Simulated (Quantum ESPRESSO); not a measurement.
## Electronic-structure run, with input and output: SnSe (part 1 of 2)

The run: band-structure run of SnSe (2 atoms in the cell). Method and program: Kohn-Sham DFT of a periodic cell, PBE, spin-orbit coupling, PseudoDojo 0.4 FR PBE standard, no spin polarisation (Quantum ESPRESSO 7.5).

The structure derives from an entry of the Crystallography Open Database.

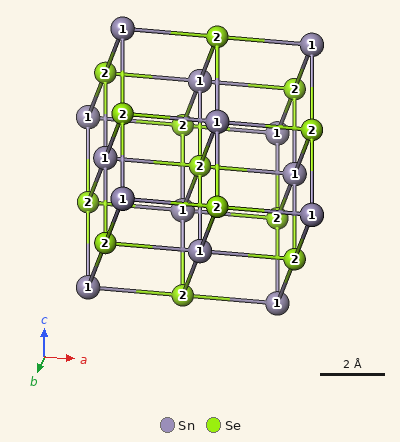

Figure 1. The structure as given in the input (ball-and-stick view of the cell 4 times as large as that of the calculation, set on its symmetry axes, seen at an oblique angle; atoms are numbered from 1 in the order of the input). An atom can appear more than once, as a periodic image.

## The input
```
&CONTROL
  calculation = 'scf'
  prefix = 'pwscf'
  outdir = './tmp'
  pseudo_dir = './pseudo'
  tprnfor = .true.
  tstress = .true.
  disk_io = 'low'
/
&SYSTEM
  ibrav = 0
  nat = 2
  ntyp = 2
  ecutwfc = 86
  nbnd = 44
  occupations = 'smearing'
  smearing = 'fd'
  degauss = 0.00367493
  noncolin = .true.
  lspinorb = .true.
/
&ELECTRONS
  conv_thr = 4d-10
  electron_maxstep = 120
  mixing_beta = 0.5
/
ATOMIC_SPECIES
Sn   118.7100 Sn.upf
Se    78.9710 Se.upf
CELL_PARAMETERS angstrom
   0.0000000000    3.0100000000    3.0100000000
   3.0100000000    0.0000000000    3.0100000000
   3.0100000000    3.0100000000    0.0000000000
ATOMIC_POSITIONS crystal
Sn     0.0000000000    0.0000000000    0.0000000000
Se     0.5000000000    0.5000000000    0.5000000000
K_POINTS automatic
8 8 8 0 0 0
```

## File bands.in
```
&CONTROL
  calculation = 'bands'
  prefix = 'pwscf'
  outdir = './tmp'
  pseudo_dir = './pseudo'
  disk_io = 'low'
  verbosity = 'high'
/
&SYSTEM
  ibrav = 0
  nat = 2
  ntyp = 2
  ecutwfc = 86
  nbnd = 44
  occupations = 'smearing'
  smearing = 'fd'
  degauss = 0.00367493
  noncolin = .true.
  lspinorb = .true.
/
&ELECTRONS
  conv_thr = 1d-08
  electron_maxstep = 120
  mixing_beta = 0.5
  diago_full_acc = .true.
/
ATOMIC_SPECIES
Sn   118.7100 Sn.upf
Se    78.9710 Se.upf
CELL_PARAMETERS angstrom
   0.0000000000    3.0100000000    3.0100000000
   3.0100000000    0.0000000000    3.0100000000
   3.0100000000    3.0100000000    0.0000000000
ATOMIC_POSITIONS crystal
Sn     0.0000000000    0.0000000000    0.0000000000
Se     0.5000000000    0.5000000000    0.5000000000
K_POINTS crystal
60
 0.0000000000  0.0000000000  0.0000000000 1
 0.0625000000  0.0000000000  0.0625000000 1
 0.1250000000  0.0000000000  0.1250000000 1
 0.1875000000  0.0000000000  0.1875000000 1
 0.2500000000  0.0000000000  0.2500000000 1
 0.3125000000  0.0000000000  0.3125000000 1
 0.3750000000  0.0000000000  0.3750000000 1
 0.4375000000  0.0000000000  0.4375000000 1
 0.5000000000  0.0000000000  0.5000000000 1
 0.5000000000  0.0625000000  0.5625000000 1
 0.5000000000  0.1250000000  0.6250000000 1
 0.5000000000  0.1875000000  0.6875000000 1
 0.5000000000  0.2500000000  0.7500000000 1
 0.4375000000  0.3125000000  0.7500000000 1
 0.3750000000  0.3750000000  0.7500000000 1
 0.3375000000  0.3375000000  0.6750000000 1
 0.3000000000  0.3000000000  0.6000000000 1
 0.2625000000  0.2625000000  0.5250000000 1
 0.2250000000  0.2250000000  0.4500000000 1
 0.1875000000  0.1875000000  0.3750000000 1
 0.1500000000  0.1500000000  0.3000000000 1
 0.1125000000  0.1125000000  0.2250000000 1
 0.0750000000  0.0750000000  0.1500000000 1
 0.0375000000  0.0375000000  0.0750000000 1
 0.0000000000  0.0000000000  0.0000000000 1
 0.0625000000  0.0625000000  0.0625000000 1
 0.1250000000  0.1250000000  0.1250000000 1
 0.1875000000  0.1875000000  0.1875000000 1
 0.2500000000  0.2500000000  0.2500000000 1
 0.3125000000  0.3125000000  0.3125000000 1
 0.3750000000  0.3750000000  0.3750000000 1
 0.4375000000  0.4375000000  0.4375000000 1
 0.5000000000  0.5000000000  0.5000000000 1
 0.5250000000  0.4500000000  0.5250000000 1
 0.5500000000  0.4000000000  0.5500000000 1
 0.5750000000  0.3500000000  0.5750000000 1
 0.6000000000  0.3000000000  0.6000000000 1
 0.6250000000  0.2500000000  0.6250000000 1
 0.5833333333  0.2500000000  0.6666666667 1
 0.5416666667  0.2500000000  0.7083333333 1
 0.5000000000  0.2500000000  0.7500000000 1
 0.5000000000  0.2857142857  0.7142857143 1
 0.5000000000  0.3214285714  0.6785714286 1
 0.5000000000  0.3571428571  0.6428571429 1
 0.5000000000  0.3928571429  0.6071428571 1
 0.5000000000  0.4285714286  0.5714285714 1
 0.5000000000  0.4642857143  0.5357142857 1
 0.5000000000  0.5000000000  0.5000000000 1
 0.4821428571  0.4821428571  0.5357142857 1
 0.4642857143  0.4642857143  0.5714285714 1
 0.4464285714  0.4464285714  0.6071428571 1
 0.4285714286  0.4285714286  0.6428571429 1
 0.4107142857  0.4107142857  0.6785714286 1
 0.3928571429  0.3928571429  0.7142857143 1
 0.3750000000  0.3750000000  0.7500000000 1
 0.6250000000  0.2500000000  0.6250000000 1
 0.5937500000  0.1875000000  0.5937500000 1
 0.5625000000  0.1250000000  0.5625000000 1
 0.5312500000  0.0625000000  0.5312500000 1
 0.5000000000  0.0000000000  0.5000000000 1
```

Machine: 1 thread of AMD EPYC (Zen 3), 24 GiB of memory available, shared host.

Command:
```bash
OMP_NUM_THREADS=1 pw.x -in pw.in > pw.out
OMP_NUM_THREADS=1 pw.x -in bands.in > bands.out
```

## Log
```
This program is part of the open-source Quantum ESPRESSO suite
     for quantum simulation of materials; please cite
         "P. Giannozzi et al., J. Phys.:Condens. Matter 21 395502 (2009);
         "P. Giannozzi et al., J. Phys.:Condens. Matter 29 465901 (2017);
         "P. Giannozzi et al., J. Chem. Phys. 152 154105 (2020);
          URL
     in publications or presentations arising from this work. More details at

     Message from routine setup:
     using ibrav=0 with symmetry is DISCOURAGED, use correct ibrav instead

     G-vector sticks info
     --------------------
     sticks:   dense  smooth     PW     G-vecs:    dense   smooth      PW
     Sum        1531    1531    439                39597    39597    6183

     Using Slab Decomposition

     bravais-lattice index     =            0
     lattice parameter (alat)  =       8.0442  a.u.
     unit-cell volume          =     368.0663 (a.u.)^3
     number of atoms/cell      =            2
     number of atomic types    =            2
     number of electrons       =        30.00
     number of Kohn-Sham states=           44
     kinetic-energy cutoff     =      86.0000  Ry
     charge density cutoff     =     344.0000  Ry
     scf convergence threshold =      4.0E-10
     mixing beta               =       0.5000
     number of iterations used =            8  plain     mixing
     Exchange-correlation= PBE
                           (   1   4   3   4   0   0   0)
     Non magnetic calculation with spin-orbit

     celldm(1)=   8.044154  celldm(2)=   0.000000  celldm(3)=   0.000000
     celldm(4)=   0.000000  celldm(5)=   0.000000  celldm(6)=   0.000000

     crystal axes: (cart. coord. in units of alat)
               a(1) = (   0.000000   0.707107   0.707107 )
               a(2) = (   0.707107   0.000000   0.707107 )
               a(3) = (   0.707107   0.707107   0.000000 )

     reciprocal axes: (cart. coord. in units 2 pi/alat)
               b(1) = ( -0.707107  0.707107  0.707107 )
               b(2) = (  0.707107 -0.707107  0.707107 )
               b(3) = (  0.707107  0.707107 -0.707107 )

     PseudoPot. # 1 for Sn read from file:
     Sn.upf
     Pseudo is Norm-conserving + core correction, Zval = 14.0
     Generated using ONCVPSP code by D. R. Hamann
     Using radial grid of 1668 points, 10 beta functions with:
                l(1) =   0
                l(2) =   0
                l(3) =   1
                l(4) =   1
                l(5) =   1
                l(6) =   1
                l(7) =   2
                l(8) =   2
                l(9) =   2
               l(10) =   2

     PseudoPot. # 2 for Se read from file:
     Se.upf
     Pseudo is Norm-conserving + core correction, Zval = 16.0
     Generated using ONCVPSP code by D. R. Hamann
     Using radial grid of 1214 points, 10 beta functions with:
                l(1) =   0
                l(2) =   0
                l(3) =   1
                l(4) =   1
                l(5) =   1
                l(6) =   1
                l(7) =   2
                l(8) =   2
                l(9) =   2
               l(10) =   2

     atomic species   valence    mass     pseudopotential
     Sn               14.00   118.71000     Sn( 1.00)
     Se               16.00    78.97100     Se( 1.00)

     48 Sym. Ops., with inversion, found

   Cartesian axes

     site n.     atom                  positions (alat units)
         1        Sn     tau(   1) = (   0.0000000   0.0000000   0.0000000  )
         2        Se     tau(   2) = (   0.7071068   0.7071068   0.7071068  )

     number of k points=    29  Fermi-Dirac smearing, width (Ry)=  0.0037
                       cart. coord. in units 2pi/alat
        k(    1) = (   0.0000000   0.0000000   0.0000000), wk =   0.0019531
        k(    2) = (   0.0883883   0.0883883  -0.0883883), wk =   0.0156250
        k(    3) = (   0.1767767   0.1767767  -0.1767767), wk =   0.0156250
        k(    4) = (   0.2651650   0.2651650  -0.2651650), wk =   0.0156250
        k(    5) = (  -0.3535534  -0.3535534   0.3535534), wk =   0.0078125
        k(    6) = (   0.1767767   0.0000000   0.0000000), wk =   0.0117188
        k(    7) = (   0.2651650   0.0883883  -0.0883883), wk =   0.0468750
        k(    8) = (   0.3535534   0.1767767  -0.1767767), wk =   0.0468750
        k(    9) = (  -0.2651650  -0.4419417   0.4419417), wk =   0.0468750
        k(   10) = (  -0.1767767  -0.3535534   0.3535534), wk =   0.0468750
        k(   11) = (  -0.0883883  -0.2651650   0.2651650), wk =   0.0468750
        k(   12) = (   0.0000000  -0.1767767   0.1767767), wk =   0.0234375
        k(   13) = (   0.3535534   0.0000000   0.0000000), wk =   0.0117188
        k(   14) = (   0.4419417   0.0883883  -0.0883883), wk =   0.0468750
        k(   15) = (  -0.1767767  -0.5303301   0.5303301), wk =   0.0468750
        k(   16) = (  -0.0883883  -0.4419417   0.4419417), wk =   0.0468750
        k(   17) = (   0.0000000  -0.3535534   0.3535534), wk =   0.0234375
        k(   18) = (   0.5303301  -0.0000000   0.0000000), wk =   0.0117188
        k(   19) = (  -0.0883883  -0.6187184   0.6187184), wk =   0.0468750
        k(   20) = (   0.0000000  -0.5303301   0.5303301), wk =   0.0234375
        k(   21) = (  -0.7071068   0.0000000   0.0000000), wk =   0.0058594
        k(   22) = (   0.3535534   0.1767767   0.0000000), wk =   0.0468750
        k(   23) = (  -0.2651650  -0.4419417   0.6187184), wk =   0.0937500
        k(   24) = (  -0.1767767  -0.3535534   0.5303301), wk =   0.0468750
        k(   25) = (  -0.1767767  -0.5303301   0.7071068), wk =   0.0468750
        k(   26) = (  -0.0883883  -0.4419417   0.6187184), wk =   0.0937500
        k(   27) = (   0.0000000  -0.3535534   0.5303301), wk =   0.0468750
        k(   28) = (  -0.7071068   0.1767767  -0.0000000), wk =   0.0234375
        k(   29) = (  -0.7071068   0.3535534   0.0000000), wk =   0.0117188

     Dense  grid:    39597 G-vectors     FFT dimensions: (  48,  48,  48)

     Initial potential from superposition of free atoms

     starting charge      29.9984, renormalised to      30.0000
     Starting wfcs are   36 randomized atomic wfcs +    8 random wfcs

     Self-consistent Calculation

     iteration #  1     ecut=    86.00 Ry     beta= 0.50
     Davidson diagonalization with overlap
     ethr =  1.00E-02,  avg # of iterations =  4.8

     Threshold (ethr) on eigenvalues was too large:
     Diagonalizing with lowered threshold

     Davidson diagonalization with overlap
     ethr =  1.65E-04,  avg # of iterations =  4.3

     total energy              =    -400.01802982 Ry
     estimated scf accuracy    <       0.04869920 Ry

     iteration #  2     ecut=    86.00 Ry     beta= 0.50
     Davidson diagonalization with overlap
     ethr =  1.62E-04,  avg # of iterations =  2.3

     total energy              =    -400.03011972 Ry
     estimated scf accuracy    <       0.00497122 Ry

     iteration #  3     ecut=    86.00 Ry     beta= 0.50
     Davidson diagonalization with overlap
     ethr =  1.66E-05,  avg # of iterations =  4.3

     total energy              =    -400.03109451 Ry
     estimated scf accuracy    <       0.00051129 Ry

     iteration #  4     ecut=    86.00 Ry     beta= 0.50
     Davidson diagonalization with overlap
     ethr =  1.70E-06,  avg # of iterations =  6.0

     total energy              =    -400.03113494 Ry
     estimated scf accuracy    <       0.00001673 Ry

     iteration #  5     ecut=    86.00 Ry     beta= 0.50
     Davidson diagonalization with overlap
     ethr =  5.58E-08,  avg # of iterations =  2.0

     total energy              =    -400.03113833 Ry
     estimated scf accuracy    <       0.00000201 Ry

     iteration #  6     ecut=    86.00 Ry     beta= 0.50
     Davidson diagonalization with overlap
     ethr =  6.71E-09,  avg # of iterations =  2.0

     total energy              =    -400.03113864 Ry
     estimated scf accuracy    <       0.00000004 Ry

     iteration #  7     ecut=    86.00 Ry     beta= 0.50
     Davidson diagonalization with overlap
     ethr =  1.42E-10,  avg # of iterations =  2.3

     total energy              =    -400.03113866 Ry
     estimated scf accuracy    <          2.7E-09 Ry

     iteration #  8     ecut=    86.00 Ry     beta= 0.50
     Davidson diagonalization with overlap
     ethr =  8.84E-12,  avg # of iterations =  2.9

     total energy              =    -400.03113866 Ry
     estimated scf accuracy    <          1.4E-09 Ry

     iteration #  9     ecut=    86.00 Ry     beta= 0.50
     Davidson diagonalization with overlap
     ethr =  4.65E-12,  avg # of iterations =  2.0

     End of self-consistent calculation

          k = 0.0000 0.0000 0.0000 (  4957 PWs)   bands (ev):

   -38.7711 -38.7711 -38.7711 -38.7711 -37.8772 -37.8772 -37.8772 -37.8772
   -37.8768 -37.8768 -12.7282 -12.7282 -12.7282 -12.7282 -11.6920 -11.6920
   -11.6895 -11.6895 -11.6895 -11.6895  -4.3945  -4.3945   4.4132   4.4132
     6.9921   6.9921   7.4311   7.4311   7.4311   7.4311  13.2555  13.2555
    14.0515  14.0515  14.0515  14.0515  15.3382  15.3382  15.3382  15.3382
    15.3805  15.3805  17.6497  17.6498

          k = 0.0884 0.0884-0.0884 (  4969 PWs)   bands (ev):

   -38.7711 -38.7711 -38.7711 -38.7711 -37.8772 -37.8772 -37.8772 -37.8772
   -37.8768 -37.8768 -12.7283 -12.7283 -12.7274 -12.7274 -11.6912 -11.6912
   -11.6900 -11.6900 -11.6886 -11.6886  -4.2857  -4.2857   3.8321   3.8321
     7.1037   7.1037   7.4466   7.4466   7.8002   7.8002  12.5715  12.5715
    13.1716  13.1716  13.2798  13.2798  15.3441  15.3441  15.7173  15.7173
    15.7358  15.7358  18.6407  18.6407

          k = 0.1768 0.1768-0.1768 (  4939 PWs)   bands (ev):

   -38.7711 -38.7711 -38.7711 -38.7711 -37.8772 -37.8772 -37.8772 -37.8772
   -37.8768 -37.8768 -12.7286 -12.7286 -12.7256 -12.7256 -11.6931 -11.6931
   -11.6877 -11.6877 -11.6865 -11.6865  -3.9929  -3.9929   2.7515   2.7515
     7.2118   7.2118   7.5025   7.5025   8.5092   8.5092  11.4318  11.4318
    11.9020  11.9020  12.1066  12.1066  15.6513  15.6513  16.6935  16.6935
    16.6969  16.6969  20.7281  20.7281

          k = 0.2652 0.2652-0.2652 (  4958 PWs)   bands (ev):

   -38.7711 -38.7711 -38.7711 -38.7711 -37.8772 -37.8772 -37.8772 -37.8772
   -37.8768 -37.8768 -12.7289 -12.7289 -12.7237 -12.7237 -11.6954 -11.6954
   -11.6849 -11.6849 -11.6843 -11.6843  -3.6396  -3.6396   1.8160   1.8160
     7.3318   7.3318   7.5927   7.5927   9.0916   9.0916  10.5151  10.5151
    10.9452  10.9452  11.2368  11.2368  16.6693  16.6693  18.1825  18.1825
    18.1996  18.1996  20.9276  20.9276

          k =-0.3536-0.3536 0.3536 (  4940 PWs)   bands (ev):
```

The PBE band structure with spin-orbit coupling behind this (2 atoms in its input) took 5.7 min (wall time) on one thread of AMD EPYC 7B13 (Zen 3). The machine was shared with other jobs, which can slow a run.
